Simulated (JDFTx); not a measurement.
**Ti$_{2}$O: geometry relaxation (part 1 of 2)**

System: Ti$_{2}$O (3 atoms in the cell).
Method: Kohn-Sham DFT of a periodic cell, SCAN, SG15-PBE-1.2 (JDFTx 1.7.0 (patched build)).

The structure derives from an entry of the Crystallography Open Database. The run did not end well.

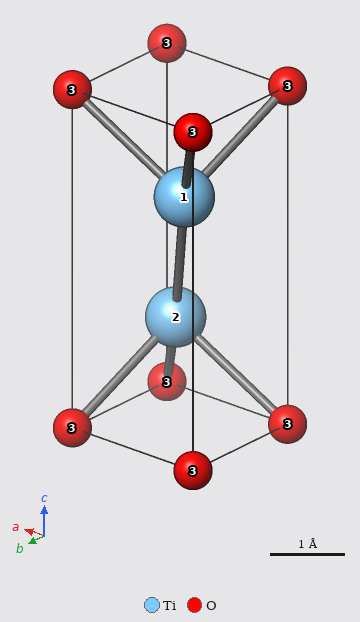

Fig. 1: The input geometry (ball-and-stick view of the cell of the calculation, seen at an oblique angle; atoms are numbered from 1 in the order of the input). An atom can appear more than once, as a periodic image.

## Input
```
lattice \
    2.9194000000    -1.4597000000     0.0000000000 \
    0.0000000000     2.5282745638     0.0000000000 \
    0.0000000000     0.0000000000     4.7130000000
latt-scale 1.889726124626 1.889726124626 1.889726124626
coords-type Lattice
ion Ti     0.3333333333     0.6666666667     0.7212600000 1
ion Ti     0.6666666667     0.3333333333     0.2787400000 1
ion O      0.0000000000     0.0000000000     0.0000000000 1

ion-species pseudo/Ti.upf
ion-species pseudo/O.upf
elec-cutoff 50 400
elec-ex-corr mgga-x-scan mgga-c-scan
kpoint-folding 2 2 2
elec-smearing Fermi 0.0018374661
elec-n-bands 22
electronic-SCF nIterations 100 energyDiffThreshold 1e-09
electronic-minimize nIterations 30 energyDiffThreshold 1e-7
forces-output-coords Cartesian
lattice-minimize nIterations 40 energyDiffThreshold 1e-6

dump-name run.$VAR
dump End Ecomponents EigStats BandEigs Kpoints Forces Stress
```

Machine: 1 thread of Intel Xeon @ 2.50GHz (Skylake/Cascade Lake), 32 GiB of memory available, shared host.

Launch command:
```bash
jdftx -c 1 -i Ti2O.in -o Ti2O.out
```

## Log
```
*************** JDFTx 1.7.0 (patched build) ***************

Input parsed successfully to the following command list (including defaults):
[... the input with its defaults ...]

---------- Setting up symmetries ----------

Found 24 point-group symmetries of the bravais lattice
Found 12 space-group symmetries with basis
Applied RMS atom displacement 2.60068e-10 bohrs to make symmetries exact.

---------- Initializing the Grid ----------
R =
[      5.51687     -2.75843            0  ]
[            0      4.77775            0  ]
[            0            0      8.90628  ]
unit cell volume = 234.753
G =
[     1.1389   0.657547         -0  ]
[          0    1.31509          0  ]
[          0         -0   0.705478  ]
Minimum fftbox size, Smin = [  52  52  84  ]
Chosen fftbox size, S = [  54  54  84  ]

---------- Initializing tighter grid for wavefunction operations ----------
R =
[      5.51687     -2.75843            0  ]
[            0      4.77775            0  ]
[            0            0      8.90628  ]
unit cell volume = 234.753
G =
[     1.1389   0.657547         -0  ]
[          0    1.31509          0  ]
[          0         -0   0.705478  ]
Minimum fftbox size, Smin = [  36  36  60  ]
Chosen fftbox size, S = [  36  36  60  ]

---------- Exchange Correlation functional ----------
Initialized LibXC exchange functional 'SCAN exchange of Sun, Ruzsinszky, and Perdew'
Initialized LibXC correlation functional 'SCAN correlation of Sun, Ruzsinszky, and Perdew'

---------- Setting up pseudopotentials ----------
Width of ionic core gaussian charges (only for fluid interactions / plotting) set to 0

Reading pseudopotential file 'pseudo/Ti.upf':
  'Ti' pseudopotential, 'PBE' functional
  Generated using ONCVPSP code by D. R. Hamann
  12 valence electrons, 0 orbitals, 6 projectors, 602 radial grid points, with lMax = 2
  Core radius for overlap checks: 2.07 bohrs.

Reading pseudopotential file 'pseudo/O.upf':
  'O' pseudopotential, 'PBE' functional
  Generated using ONCVPSP code by D. R. Hamann
  6 valence electrons, 0 orbitals, 4 projectors, 602 radial grid points, with lMax = 1
  Core radius for overlap checks: 1.29 bohrs.

Initialized 2 species with 3 total atoms.

Folded 1 k-points by 2x2x2 to 8 k-points.

---------- Setting up k-points, bands, fillings ----------
Reduced to 4 k-points under symmetry.
Computing the number of bands and number of electrons
Calculating initial fillings.
nElectrons:  30.000000   nBands: 22   nStates: 4

----- Setting up reduced wavefunction bases (one per k-point) -----
average nbasis = 3982.875 , ideal nbasis = 3964.249

---------- Setting up ewald sum ----------
Optimum gaussian width for ewald sums = 2.049245 bohr.
Real space sum over 1521 unit cells with max indices [  6  6  4  ]
Reciprocal space sum over 2873 terms with max indices [  6  6  8  ]

---------- Allocating electronic variables ----------
Initializing wave functions:  (No orbitals for LCAO)  bandwidth-limited random numbers

--------- Lattice Minimization ---------

Setting the auxilliary hamiltonian equal to the subspace hamiltonian.

-------- Electronic minimization -----------
Will mix electronic and kinetic density at each iteration.
	FillingsUpdate:  mu: +1.313067629  nElectrons: 30.000000
	FillingsUpdate:  mu: -0.265869241  nElectrons: 30.000000
SCF: Cycle:  0   F: -125.639267060218231   dF: -3.629e+01   |Residual|: 1.090e+01   |deigs|: 1.832e+00
	FillingsUpdate:  mu: -0.086608157  nElectrons: 30.000000
SCF: Cycle:  1   F: -126.585165894676578   dF: -9.459e-01   |Residual|: 1.097e+01   |deigs|: 5.383e-01
	FillingsUpdate:  mu: +0.222055726  nElectrons: 30.000000
SCF: Cycle:  2   F: -128.341200126177739   dF: -1.756e+00   |Residual|: 7.739e+00   |deigs|: 3.463e-01
	FillingsUpdate:  mu: +0.548170135  nElectrons: 30.000000
SCF: Cycle:  3   F: -131.362394236230358   dF: -3.021e+00   |Residual|: 1.245e+00   |deigs|: 4.213e-01
	FillingsUpdate:  mu: +0.643916660  nElectrons: 30.000000
SCF: Cycle:  4   F: -131.282320341503322   dF: +8.007e-02   |Residual|: 3.265e+00   |deigs|: 1.696e-01
	FillingsUpdate:  mu: +0.563551686  nElectrons: 30.000000
SCF: Cycle:  5   F: -131.394844315506248   dF: -1.125e-01   |Residual|: 1.412e+00   |deigs|: 1.811e-01
	FillingsUpdate:  mu: +0.546624425  nElectrons: 30.000000
SCF: Cycle:  6   F: -131.354655654381816   dF: +4.019e-02   |Residual|: 2.059e+00   |deigs|: 3.050e-02
	FillingsUpdate:  mu: +0.563303524  nElectrons: 30.000000
SCF: Cycle:  7   F: -131.448897597988548   dF: -9.424e-02   |Residual|: 1.274e+00   |deigs|: 3.924e-02
	FillingsUpdate:  mu: +0.588269440  nElectrons: 30.000000
SCF: Cycle:  8   F: -131.499168684453934   dF: -5.027e-02   |Residual|: 1.823e-01   |deigs|: 4.542e-02
	FillingsUpdate:  mu: +0.593174653  nElectrons: 30.000000
SCF: Cycle:  9   F: -131.499634025127136   dF: -4.653e-04   |Residual|: 1.441e-01   |deigs|: 8.835e-03
	FillingsUpdate:  mu: +0.593521640  nElectrons: 30.000000
SCF: Cycle: 10   F: -131.500094327279129   dF: -4.603e-04   |Residual|: 1.136e-01   |deigs|: 1.790e-03
	FillingsUpdate:  mu: +0.588900950  nElectrons: 30.000000
SCF: Cycle: 11   F: -131.500653972567363   dF: -5.596e-04   |Residual|: 3.539e-02   |deigs|: 8.164e-03
	FillingsUpdate:  mu: +0.589616159  nElectrons: 30.000000
SCF: Cycle: 12   F: -131.500717478487786   dF: -6.351e-05   |Residual|: 6.597e-03   |deigs|: 1.470e-03
	FillingsUpdate:  mu: +0.589681961  nElectrons: 30.000000
SCF: Cycle: 13   F: -131.500728745631534   dF: -1.127e-05   |Residual|: 3.035e-03   |deigs|: 1.864e-04
	FillingsUpdate:  mu: +0.589703035  nElectrons: 30.000000
SCF: Cycle: 14   F: -131.500732126424339   dF: -3.381e-06   |Residual|: 8.091e-04   |deigs|: 1.243e-04
	FillingsUpdate:  mu: +0.589767986  nElectrons: 30.000000
SCF: Cycle: 15   F: -131.500733561644267   dF: -1.435e-06   |Residual|: 5.878e-04   |deigs|: 1.579e-04
	FillingsUpdate:  mu: +0.589771115  nElectrons: 30.000000
SCF: Cycle: 16   F: -131.500734244796462   dF: -6.832e-07   |Residual|: 3.852e-04   |deigs|: 1.285e-04
	FillingsUpdate:  mu: +0.589764450  nElectrons: 30.000000
SCF: Cycle: 17   F: -131.500735001901830   dF: -7.571e-07   |Residual|: 1.823e-04   |deigs|: 5.017e-04
	FillingsUpdate:  mu: +0.589763466  nElectrons: 30.000000
SCF: Cycle: 18   F: -131.500735271706333   dF: -2.698e-07   |Residual|: 1.687e-04   |deigs|: 2.072e-04
	FillingsUpdate:  mu: +0.589764958  nElectrons: 30.000000
SCF: Cycle: 19   F: -131.500735395721620   dF: -1.240e-07   |Residual|: 1.066e-04   |deigs|: 8.271e-05
	FillingsUpdate:  mu: +0.589766235  nElectrons: 30.000000
SCF: Cycle: 20   F: -131.500735479284572   dF: -8.356e-08   |Residual|: 4.800e-05   |deigs|: 7.167e-05
	FillingsUpdate:  mu: +0.589766409  nElectrons: 30.000000
SCF: Cycle: 21   F: -131.500735529664183   dF: -5.038e-08   |Residual|: 3.738e-05   |deigs|: 7.297e-05
	FillingsUpdate:  mu: +0.589765750  nElectrons: 30.000000
SCF: Cycle: 22   F: -131.500735552271067   dF: -2.261e-08   |Residual|: 2.679e-05   |deigs|: 7.478e-05
	FillingsUpdate:  mu: +0.589765342  nElectrons: 30.000000
SCF: Cycle: 23   F: -131.500735571325464   dF: -1.905e-08   |Residual|: 2.120e-05   |deigs|: 8.937e-05
	FillingsUpdate:  mu: +0.589764515  nElectrons: 30.000000
SCF: Cycle: 24   F: -131.500735581511805   dF: -1.019e-08   |Residual|: 1.320e-05   |deigs|: 1.010e-04
	FillingsUpdate:  mu: +0.589763215  nElectrons: 30.000000
SCF: Cycle: 25   F: -131.500735585624028   dF: -4.112e-09   |Residual|: 1.552e-05   |deigs|: 9.181e-05
	FillingsUpdate:  mu: +0.589763457  nElectrons: 30.000000
SCF: Cycle: 26   F: -131.500735588829315   dF: -3.205e-09   |Residual|: 6.458e-06   |deigs|: 1.398e-04
	FillingsUpdate:  mu: +0.589763394  nElectrons: 30.000000
SCF: Cycle: 27   F: -131.500735590338195   dF: -1.509e-09   |Residual|: 5.855e-06   |deigs|: 1.195e-04
	FillingsUpdate:  mu: +0.589763566  nElectrons: 30.000000
SCF: Cycle: 28   F: -131.500735591596509   dF: -1.258e-09   |Residual|: 1.139e-05   |deigs|: 1.303e-04
	FillingsUpdate:  mu: +0.589763338  nElectrons: 30.000000
SCF: Cycle: 29   F: -131.500735592260213   dF: -6.637e-10   |Residual|: 8.337e-06   |deigs|: 1.476e-04
	FillingsUpdate:  mu: +0.589763278  nElectrons: 30.000000
SCF: Cycle: 30   F: -131.500735592550456   dF: -2.902e-10   |Residual|: 7.630e-06   |deigs|: 1.595e-04
SCF: Converged (|Delta E|<1.000000e-09 for 2 iters).

Setting wave functions to eigenvectors of Hamiltonian
# Lattice vectors:
R =
[      5.51687     -2.75843            0  ]
[            0      4.77775            0  ]
[            0            0      8.90628  ]
unit cell volume = 234.753

# Strain tensor in Cartesian coordinates:
[            0            0            0  ]
[            0            0            0  ]
[            0            0            0  ]

# Stress tensor in Cartesian coordinates [Eh/a0^3]:
[  0.000132016            0            0  ]
[            0  0.000132016            0  ]
[            0            0   -0.0013032  ]

# Ionic positions in lattice coordinates:
ion Ti   0.333333333333333   0.666666666666667   0.721260000000000 1
ion Ti   0.666666666666667   0.333333333333333   0.278740000000000 1
ion O  -0.000000000000000   0.000000000000000   0.000000000000000 1

# Forces in Cartesian coordinates:
force Ti  -0.000000000000000   0.000000000000000   0.031103709535733 1
force Ti   0.000000000000000  -0.000000000000000  -0.031103709535734 1
force O   0.000000000000000  -0.000000000000000  -0.000000000000000 1

# Energy components:
   Eewald =     -104.6751243256823898
       EH =       23.5651335892046454
     Eloc =      -75.7910907813777897
      Enl =      -11.5839059040482137
      Exc =      -17.9837220183285069
       KE =       54.9690065809165276
-------------------------------------
     Etot =     -131.4997028593157040
       TS =        0.0010327332347428
-------------------------------------
        F =     -131.5007355925504555

LatticeMinimize: Iter:   0  F: -131.500735592550456  |grad|_K:  6.667e-02

-------- Electronic minimization -----------
Will mix electronic and kinetic density at each iteration.
	FillingsUpdate:  mu: +0.589763278  nElectrons: 30.000000
	FillingsUpdate:  mu: +0.594835904  nElectrons: 30.000000
SCF: Cycle:  0   F: -131.379777187705713   dF: +5.241e-02   |Residual|: 7.350e-01   |deigs|: 6.664e-03
	FillingsUpdate:  mu: +0.588050727  nElectrons: 30.000000
SCF: Cycle:  1   F: -131.492362543632680   dF: -1.126e-01   |Residual|: 2.289e-01   |deigs|: 1.981e-02
	FillingsUpdate:  mu: +0.586577066  nElectrons: 30.000000
SCF: Cycle:  2   F: -131.503227576814027   dF: -1.087e-02   |Residual|: 6.003e-02   |deigs|: 3.409e-03
	FillingsUpdate:  mu: +0.585510976  nElectrons: 30.000000
SCF: Cycle:  3   F: -131.504348860198178   dF: -1.121e-03   |Residual|: 4.342e-02   |deigs|: 1.890e-03
	FillingsUpdate:  mu: +0.584246556  nElectrons: 30.000000
SCF: Cycle:  4   F: -131.504724675399473   dF: -3.758e-04   |Residual|: 1.833e-02   |deigs|: 1.628e-03
	FillingsUpdate:  mu: +0.584491511  nElectrons: 30.000000
SCF: Cycle:  5   F: -131.504759971294305   dF: -3.530e-05   |Residual|: 7.743e-03   |deigs|: 4.586e-04
	FillingsUpdate:  mu: +0.584748165  nElectrons: 30.000000
SCF: Cycle:  6   F: -131.504792043825830   dF: -3.207e-05   |Residual|: 5.521e-03   |deigs|: 3.703e-04
	FillingsUpdate:  mu: +0.584630856  nElectrons: 30.000000
SCF: Cycle:  7   F: -131.504802533989135   dF: -1.049e-05   |Residual|: 2.890e-03   |deigs|: 3.712e-04
	FillingsUpdate:  mu: +0.584664747  nElectrons: 30.000000
SCF: Cycle:  8   F: -131.504805484080947   dF: -2.950e-06   |Residual|: 9.205e-04   |deigs|: 9.800e-05
	FillingsUpdate:  mu: +0.584704212  nElectrons: 30.000000
SCF: Cycle:  9   F: -131.504805796838298   dF: -3.128e-07   |Residual|: 5.788e-04   |deigs|: 6.839e-05
	FillingsUpdate:  mu: +0.584692387  nElectrons: 30.000000
SCF: Cycle: 10   F: -131.504805933591314   dF: -1.368e-07   |Residual|: 2.625e-04   |deigs|: 4.236e-05
	FillingsUpdate:  mu: +0.584687894  nElectrons: 30.000000
SCF: Cycle: 11   F: -131.504805998544470   dF: -6.495e-08   |Residual|: 1.992e-04   |deigs|: 5.275e-05
	FillingsUpdate:  mu: +0.584685833  nElectrons: 30.000000
SCF: Cycle: 12   F: -131.504806030950760   dF: -3.241e-08   |Residual|: 1.147e-04   |deigs|: 8.213e-05
	FillingsUpdate:  mu: +0.584688160  nElectrons: 30.000000
SCF: Cycle: 13   F: -131.504806040246649   dF: -9.296e-09   |Residual|: 5.284e-05   |deigs|: 6.818e-05
	FillingsUpdate:  mu: +0.584687421  nElectrons: 30.000000
SCF: Cycle: 14   F: -131.504806046350410   dF: -6.104e-09   |Residual|: 5.644e-05   |deigs|: 9.232e-05
	FillingsUpdate:  mu: +0.584686481  nElectrons: 30.000000
SCF: Cycle: 15   F: -131.504806047521697   dF: -1.171e-09   |Residual|: 2.931e-05   |deigs|: 4.636e-05
	FillingsUpdate:  mu: +0.584685903  nElectrons: 30.000000
SCF: Cycle: 16   F: -131.504806048109771   dF: -5.881e-10   |Residual|: 1.234e-05   |deigs|: 1.042e-04
	FillingsUpdate:  mu: +0.584685737  nElectrons: 30.000000
SCF: Cycle: 17   F: -131.504806048250089   dF: -1.403e-10   |Residual|: 6.682e-06   |deigs|: 4.817e-05
SCF: Converged (|Delta E|<1.000000e-09 for 2 iters).

Setting wave functions to eigenvectors of Hamiltonian
# Lattice vectors:
R =
[      5.51237     -2.75619            0  ]
[            0      4.77386            0  ]
[            0            0      8.97788  ]
unit cell volume = 236.255

# Strain tensor in Cartesian coordinates:
[ -0.000814386            0            0  ]
[            0 -0.000814386            0  ]
[            0            0   0.00803925  ]

# Stress tensor in Cartesian coordinates [Eh/a0^3]:
[  0.000120585            0            0  ]
[            0  0.000120585            0  ]
[            0            0  -0.00107614  ]

# Ionic positions in lattice coordinates:
ion Ti   0.333333333333333   0.666666666666667   0.724752334873935 1
ion Ti   0.666666666666667   0.333333333333333   0.275247665126065 1
ion O  -0.000000000000000   0.000000000000000   0.000000000000000 1

# Forces in Cartesian coordinates:
force Ti   0.000000000000000  -0.000000000000000   0.025751665188556 1
force Ti  -0.000000000000000   0.000000000000000  -0.025751665188556 1
force O  -0.000000000000000   0.000000000000000   0.000000000000000 1

# Energy components:
   Eewald =     -104.2964888958482987
       EH =       23.7859581938867919
     Eloc =      -76.3752325849382601
      Enl =      -11.5790703698171988
      Exc =      -17.9736672218227902
       KE =       54.9345758509616218
-------------------------------------
     Etot =     -131.5039250275781342
       TS =        0.0008810206719587
-------------------------------------
        F =     -131.5048060482500887

LatticeMinimize: Iter:   1  F: -131.504806048250089  |grad|_K:  5.539e-02  alpha:  1.000e+00  linmin: -3.175e-01

-------- Electronic minimization -----------
Will mix electronic and kinetic density at each iteration.
	FillingsUpdate:  mu: +0.584685737  nElectrons: 30.000000
	FillingsUpdate:  mu: +0.613770587  nElectrons: 30.000000
SCF: Cycle:  0   F: -129.878679012821721   dF: +8.652e-01   |Residual|: 2.313e+00   |deigs|: 7.046e-02
	FillingsUpdate:  mu: +0.589828711  nElectrons: 30.000000
SCF: Cycle:  1   F: -131.358761766345339   dF: -1.480e+00   |Residual|: 5.719e-01   |deigs|: 7.315e-02
	FillingsUpdate:  mu: +0.583763429  nElectrons: 30.000000
[... 16 further cycles ...]
SCF: Cycle: 18   F: -131.511129624060459   dF: -6.138e-10   |Residual|: 4.970e-05   |deigs|: 8.339e-06
	FillingsUpdate:  mu: +0.577382297  nElectrons: 30.000000
SCF: Cycle: 19   F: -131.511129624912371   dF: -8.519e-10   |Residual|: 2.282e-05   |deigs|: 3.049e-06
SCF: Converged (|Delta E|<1.000000e-09 for 2 iters).

Setting wave functions to eigenvectors of Hamiltonian
# Lattice vectors:
R =
[      5.49111     -2.74555            0  ]
[            0      4.75544            0  ]
[            0            0      9.21368  ]
unit cell volume = 240.593

# Strain tensor in Cartesian coordinates:
[  -0.00466913            0            0  ]
[            0  -0.00466913            0  ]
[            0            0    0.0345147  ]

# Stress tensor in Cartesian coordinates [Eh/a0^3]:
[  3.66658e-05            0            0  ]
[            0  3.66658e-05            0  ]
[            0            0 -0.000493123  ]

# Ionic positions in lattice coordinates:
ion Ti   0.333333333333333   0.666666666666667   0.735890823093387 1
ion Ti   0.666666666666667   0.333333333333333   0.264109176906612 1
ion O  -0.000000000000000   0.000000000000000   0.000000000000000 1

# Forces in Cartesian coordinates:
force Ti   0.000000000000000   0.000000000000000  -0.014316729829705 1
force Ti  -0.000000000000000  -0.000000000000000   0.014316729829706 1
force O   0.000000000000000   0.000000000000000  -0.000000000000000 1

# Energy components:
   Eewald =     -102.9018776139550226
       EH =       24.7083200917382229
     Eloc =      -78.6669310487164495
      Enl =      -11.5841090043905126
      Exc =      -17.9569980361711607
       KE =       54.8908807572482829
-------------------------------------
     Etot =     -131.5107148542466291
       TS =        0.0004147706657492
-------------------------------------
        F =     -131.5111296249123711

LatticeMinimize: Iter:   2  F: -131.511129624912371  |grad|_K:  2.800e-02  alpha:  8.842e-01  linmin: -1.842e-02

-------- Electronic minimization -----------
Will mix electronic and kinetic density at each iteration.
	FillingsUpdate:  mu: +0.577382297  nElectrons: 30.000000
	FillingsUpdate:  mu: +0.562835213  nElectrons: 30.000000
SCF: Cycle:  0   F: -131.398839437530853   dF: +4.739e-02   |Residual|: 7.267e-01   |deigs|: 6.111e-03
	FillingsUpdate:  mu: +0.563749337  nElectrons: 30.000000
SCF: Cycle:  1   F: -131.500442249162290   dF: -1.016e-01   |Residual|: 2.813e-01   |deigs|: 2.059e-02
	FillingsUpdate:  mu: +0.565944307  nElectrons: 30.000000
[... 15 further cycles ...]
SCF: Cycle: 17   F: -131.512579167043953   dF: -6.816e-10   |Residual|: 1.415e-05   |deigs|: 4.502e-07
	FillingsUpdate:  mu: +0.568282169  nElectrons: 30.000000
SCF: Cycle: 18   F: -131.512579167177364   dF: -1.334e-10   |Residual|: 8.058e-06   |deigs|: 6.352e-07
SCF: Converged (|Delta E|<1.000000e-09 for 2 iters).

Setting wave functions to eigenvectors of Hamiltonian
# Lattice vectors:
R =
[      5.48832     -2.74416            0  ]
[            0      4.75302            0  ]
[            0            0      9.29428  ]
unit cell volume = 242.452

# Strain tensor in Cartesian coordinates:
[  -0.00517448            0            0  ]
[            0  -0.00517448            0  ]
[            0            0    0.0435653  ]

# Stress tensor in Cartesian coordinates [Eh/a0^3]:
[   0.00010579            0            0  ]
[            0   0.00010579            0  ]
[            0            0 -0.000371138  ]

# Ionic positions in lattice coordinates:
ion Ti   0.333333333333333   0.666666666666667   0.732694023115009 1
ion Ti   0.666666666666667   0.333333333333333   0.267305976884990 1
ion O  -0.000000000000000   0.000000000000000   0.000000000000000 1
```

The SCAN cell relaxation behind this (3 atoms in its input) was stopped at its time limit.
